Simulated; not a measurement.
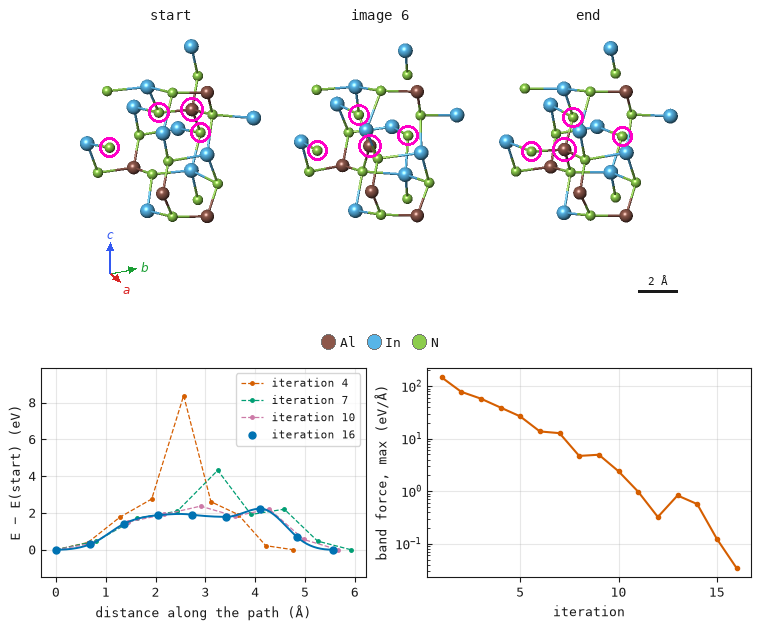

A search for the minimum-energy path of a defect cell of composition Al₃In₄N₈ (cell charge −3) with an Al vacancy (15 atoms in the cell) by the nudged elastic band. Images are numbered from 0 (start) to 8 (end). The plot follows the band through its iterations. Style: ball-and-stick. Shown: the atoms within 4.7 Å of the middle of the path, slightly off an axis. The atoms that move most are ringed. Bonds to atoms that aren't drawn are left out.

The calculation used an electronic-structure code, DFT PBE, scalar-relativistic, plane waves, PAW.

Input
```yaml
crystal:
  lattice:
    - [-2.3720495109, -2.3720495109, 4.6391072961]
    - [-2.3720495109, -2.3720495109, -4.6391072961]
    - [4.7440990218, -4.7440990218, 0.0]
  atoms:
    - { symbol: Al, position: [-6.3593e-06, 0.5000063593, 0.75] }
    - { symbol: Al, position: [0.4926726735, 0.4940258965, 0.5057964096] }
    - { symbol: Al, position: [0.0059741035, 0.0073273265, -0.0057964096] }
    - { symbol: In, position: [0.498608755, 1.001391245, 0.75] }
    - { symbol: In, position: [0.0037493283, 0.4962506717, 0.25] }
    - { symbol: In, position: [0.0125835891, 1.0078775825, 0.4844024318] }
    - { symbol: In, position: [0.4921224175, 0.4874164109, 0.0155975682] }
    - { symbol: "N", position: [0.8793347748, 0.10910081, 0.2170996259] }
    - { symbol: "N", position: [0.348987567, 0.605181774, 0.7327190934] }
    - { symbol: "N", position: [0.894818226, 0.151012433, 0.7672809066] }
    - { symbol: "N", position: [0.39089919, 0.6206652252, 0.2829003741] }
    - { symbol: "N", position: [0.3949392728, 0.1603435958, 0.5016100651] }
    - { symbol: "N", position: [0.8950865208, 0.6494264633, 0.9727898799] }
    - { symbol: "N", position: [0.8505735367, 0.6049134792, 0.5272101201] }
    - { symbol: "N", position: [0.3396564042, 0.1050607272, -0.0016100651] }
total_charge: -3
basis:
  ecutwfc: 420
kpoints:
  mp_grid: { grid: [4, 4, 4] }
hamiltonian:
  xc: pbe
scf:
  occupations: { method: gaussian, width: 0.05 }
output:
  forces: true
neb:
  images: 7
  f_tol: 0.05
  max_iterations: 60
  order_check: false
  final_atoms:
    - { symbol: Al, position: [0.0059740917, 0.5073273243, 0.755796321] }
    - { symbol: Al, position: [0.4926726757, -0.0059740917, 0.244203679] }
    - { symbol: Al, position: [-6.3553e-06, 6.3553e-06, 0.0] }
    - { symbol: In, position: [0.4921224097, 0.9874163915, 0.7344024882] }
    - { symbol: In, position: [0.0125836085, 0.5078775903, 0.2655975118] }
    - { symbol: In, position: [0.0037493255, 0.9962506745, 0.5] }
    - { symbol: In, position: [0.498608765, 0.501391235, 0.0] }
    - { symbol: "N", position: [0.8505735253, 0.1049134868, 0.2227898793] }
    - { symbol: "N", position: [0.3396563989, 0.6050607139, 0.7516100717] }
    - { symbol: "N", position: [0.8950865132, 0.1494264747, 0.7772101207] }
    - { symbol: "N", position: [0.3949392861, 0.6603436011, 0.2483899283] }
    - { symbol: "N", position: [0.3908991985, 0.1206652279, 0.4670997013] }
    - { symbol: "N", position: [0.8948182191, 0.6510124339, 0.9827190301] }
    - { symbol: "N", position: [0.8793347721, 0.6091008015, 0.5329002987] }
    - { symbol: "N", position: [0.3489875661, 0.1051817809, 0.0172809699] }
  climbing: immediate
```

Command:
```bash
dft run input.yaml --threads 4 --pin off --max-ram 9216MiB --backend cpu --events-out ev --progress --plain --runs-dir out
```

### How did the profile develop, and is the result final?

The run is converged, with reservations. The band converged in 16 iterations. The largest component of the band force went from 150 to 0.035 eV/Å. The climbing image converged on the top of the path. Its curvatures weren't checked. The first iteration put the highest image at 34.96 eV. The barrier is about 2.23 eV in both directions, with image 6 at the top; the ends have the same energy. The profile has 2 maxima (images 4, 6) with a dip at image 5 (+1.79 eV), so the process runs in steps.

Limits of the set-up: the periodic images lie only 5.7 Å apart, so the values are limited by the cell's size; the cell is charged, on a uniform background, and energies carry no finite-size correction.

The PBE path search behind this (15 atoms in its input) took 19 min (wall time) on 4 threads of Arm Neoverse V2, with a peak memory of 2.6 GiB. The host was shared, so the time is rough. The program was a development build.
